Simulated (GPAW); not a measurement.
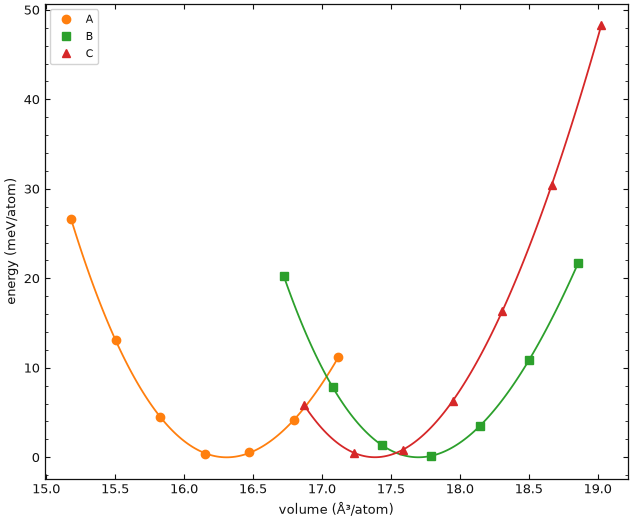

The plot gives the computed energy against volume, with one curve for each compound, for InAg₃, ScF₃ and Ti₃In (all in space group Pm-3m (No. 221)). The labels are replaced by letters.

Computed with GPAW 26.7.0: PAW DFT in plane waves, on a grid or in atomic orbitals, no spin polarisation; energies at scaled volumes of the given cell, shape and fractions fixed, counted from the fit's minimum, third-order Birch-Murnaghan fit. Level: PBEsol.

- occupations: Fermi–Dirac
- smearing width: 0.05 eV
- potentials: PAW data sets made by gpaw setup for the functional

### Which letter stands for which compound?

A: ScF3; B: InAg3; C: Ti3In.

Run times: 3 timed runs behind this (PBEsol equation of state) needed 90 s to 4.8 min of wall time each, on one thread of various AMD EPYC, Arm Neoverse and Intel Xeon processors. Shared hosts.
